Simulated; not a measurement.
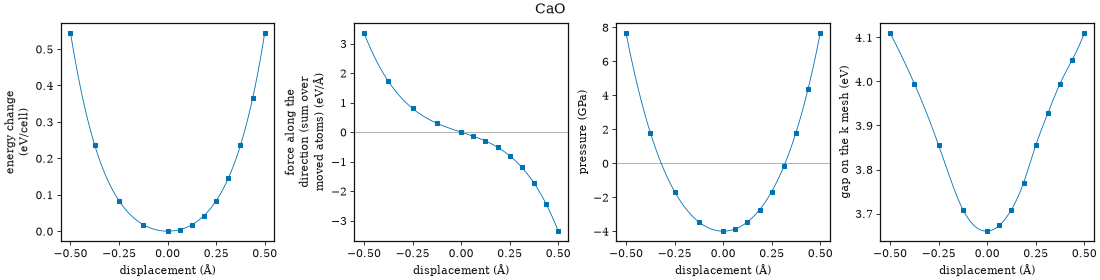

Plotted: energy change, force along the direction (sum over moved atoms), pressure and gap on the k mesh against displacement for CaO, space group Fm-3m (No. 225).

Structure:
```yaml
crystal:
  lattice:
    - [0.00000, 2.44900, 2.44900]
    - [2.44900, 0.00000, 2.44900]
    - [2.44900, 2.44900, 0.00000]
  atoms:
    - { symbol: Ca, position: [0.00000, 0.00000, 0.00000] }
    - { symbol: O, position: [0.50000, 0.50000, 0.50000] }
```

Method: all atoms of one element of a crystal moved along a line, all else fixed, by plane-wave density functional theory with PAW datasets, free energies less that of the undisturbed cell, pressure positive in compression; scalar-relativistic. Level: PBE, no spin polarisation.

- wave cutoff: 420 eV
- k mesh: 8×8×8
- occupations: Gaussian
- smearing width: 0.05 eV
- k shift: (0, 0, 0) (mesh steps)
- start: as given
- moved element: Ca
- direction: (1, 0, 0) (Cartesian unit vector)

The points at displacement −0.375, −0.125, 0.25 and 0.5 follow from computed ones by symmetry.

Q: Is the given structure stable along this path?

A: Yes: the energy rises on both sides of the starting structure, which is therefore a minimum along this path.

Q: Read off the course of the force along the direction (sum over moved atoms).

A: It falls from 3.36 eV/Å at displacement −0.5000 Å to −3.36 eV/Å at 0.5000 Å, and changes sign near 0.00 Å.

Q: How does the pressure vary with displacement?

A: It goes from 7.7 GPa at displacement −0.5000 Å to 7.7 GPa at 0.5000 Å, not monotonically, with a low of −4.0 GPa at 0.0000 Å, and changes sign near −0.31 Å and 0.32 Å.

Note: reference crystal is not relaxed.

Time and hardware: 9 of the runs behind this (PBE single point; inputs of 2 atoms) needed 0.7 to 2.2 s of wall time each (median 1.5 s), on one thread of Arm Neoverse V2. Launch command: `dft run input.yaml --threads 1 --pin off --max-ram 2560MiB --backend cpu --events-out ev --progress --plain --runs-dir out`. The hosts were shared with other jobs. The program was a development build.
